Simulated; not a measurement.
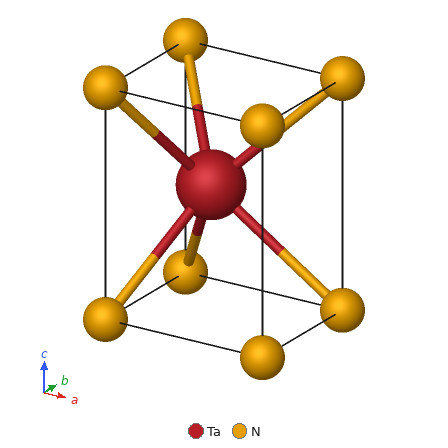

System: TaN, space group P-6m2 (No. 187). The picture shows the conventional cell.

Structure:
```cif
data_structure
_symmetry_space_group_name_H-M 'P 1'
_symmetry_Int_Tables_number 1
_cell_length_a 2.9362
_cell_length_b 2.9362
_cell_length_c 2.8846
_cell_angle_alpha 90.000
_cell_angle_beta 90.000
_cell_angle_gamma 120.000
_cell_volume 21.54
loop_
_atom_site_label
_atom_site_type_symbol
_atom_site_fract_x
_atom_site_fract_y
_atom_site_fract_z
_atom_site_occupancy
Ta1 Ta 0.33333 0.66667 0.50000 1
N1 N 0.00000 0.00000 0.00000 1
```

How it was computed, with an electronic-structure code: volume, enthalpy and cell of a crystal along a series of hydrostatic pressures at zero temperature, keeping its symmetry; changes are against the given cell; the k mesh follows the cell and the gap; plane waves with PAW datasets, Γ-centred k mesh. Level: r2SCAN, no spin polarisation.

| setting | value |
| --- | --- |
| wave cutoff | 500 eV |
| occupations | Gaussian |
| k mesh at zero pressure | 18×18×14 |
| smearing width at zero pressure | 0.1 eV |

The change of b equals the change of a.

What does the calculation give for the volume change, change of a and change of c against applied pressure? The applied pressure takes the values −2, 0, 2, 5, 10, 20, 40 GPa.

The volume change falls from 0.56 % at applied pressure −2 GPa to −8.75 % at 40 GPa. The change of a falls from 0.20 % at applied pressure −2 GPa to −3.19 % at 40 GPa. The change of c falls from 0.16 % at applied pressure −2 GPa to −2.64 % at 40 GPa. The solid is metallic at every point.

```tsv
applied pressure (GPa)	volume change (%)	change of a (%)	change of c (%)
-2	0.56	0.20	0.16
0	0.00	0.00	0.00
2	-0.56	-0.20	-0.16
5	-1.35	-0.48	-0.40
10	-2.60	-0.93	-0.77
20	-4.88	-1.75	-1.46
40	-8.75	-3.19	-2.64
```

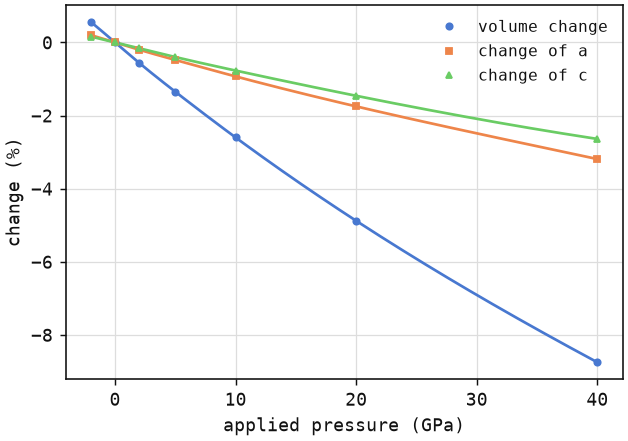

Time and hardware: 7 timed runs behind this (inputs of 2 atoms) took 22 to 89 s of wall time each (median 64 s), on one thread of AMD EPYC 9R45 (Zen 5) or Arm Neoverse V2. Of these: r2SCAN cell relaxation, 22 s. Launch command: `dft run input.yaml --threads 1 --pin off --max-ram 2560MiB --backend cpu --events-out ev --progress --plain --runs-dir out`. The hosts were shared, and the program was a development build.
